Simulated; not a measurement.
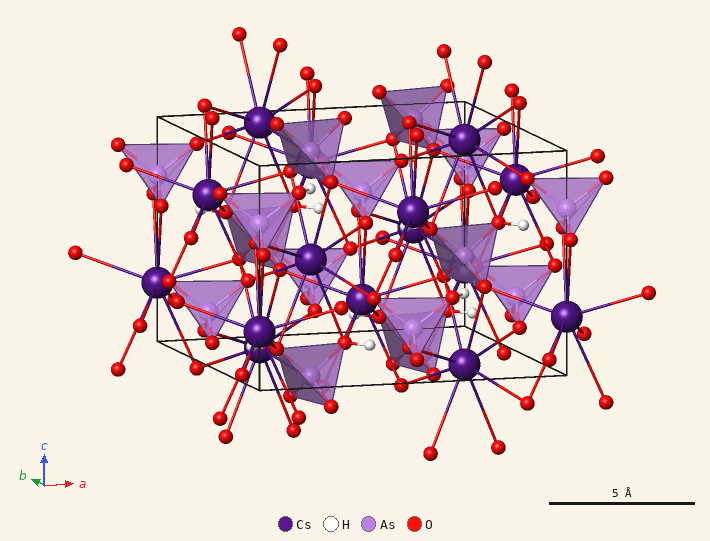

Polyhedral model, viewed slightly off an axis. The frame is the conventional unit cell; atoms at its boundary are shown with their periodic copies. A few atoms beyond the faces are included.

CsAsH₂O₄, space group Fdd2 (No. 43), a = 11.185 Å, b = 11.612 Å, c = 7.882 Å, α = 90.00°, β = 90.00°, γ = 90.00°. It goes back to a structure listed in the Materials Project. Earlier steps of the study may have refined or changed the cell and positions. It went into a calculation with the program.

This one geometry was computed with an electronic-structure code (DFT, plane waves, PAW) at five levels of theory: HSE06, PBE, PBE with spin-orbit coupling, r2SCAN and PBE0. It was relaxed beforehand with r2SCAN.

Q: Which level gives the highest pressure at this volume, and what does that say about its equilibrium volume?

A: Highest: PBE (3.4 GPa) and PBE with spin-orbit coupling (3.4 GPa), which points to the largest equilibrium volume. Lowest, with the smallest volume: HSE06 (-0.2 GPa), r2SCAN (0.0 GPa) and PBE0 (-0.2 GPa). Levels within 0.5 GPa of each other can't be told apart.

Q: How does the band gap change with the level of theory?

A: PBE with spin-orbit coupling: a gap of 4.29 eV, direct; PBE: a gap of 4.29 eV, direct; r2SCAN: a gap of 4.87 eV, direct; HSE06: a gap of 6.06 eV, direct; PBE0: a gap of 6.82 eV, direct.

Q: Collect the results in a table.

A:
| level | cutoff (eV) | k-mesh of the run's cell | gap (eV) | pressure (GPa) |
| --- | --- | --- | --- | --- |
| HSE06 | 420 | 4×4×4 | 6.06 | -0.2 |
| PBE | 420 | 4×4×4 | 4.29 | 3.4 |
| PBE with spin-orbit coupling | 420 | 4×4×4 | 4.29 | 3.4 |
| r2SCAN | 500 | 4×4×4 | 4.87 | 0.0 |
| PBE0 | 420 | 4×4×4 | 6.82 | -0.2 |

Gaps are taken on the k-mesh, the band path or extra points of each run.

Timing: 5 timed runs behind this (inputs of 16 atoms) took 14 s to 3.6 min of wall time each (median 37 s), on one NVIDIA H100 GPU, with 2 threads of AMD EPYC 7R13 (Zen 3). Of these: r2SCAN single point, 14 s; PBE band structure, 22 s; HSE06 single point, 3.3 min; PBE0 single point, 3.6 min. Each time covers all that its run computed. The hosts were shared with other jobs. The program was a development build.
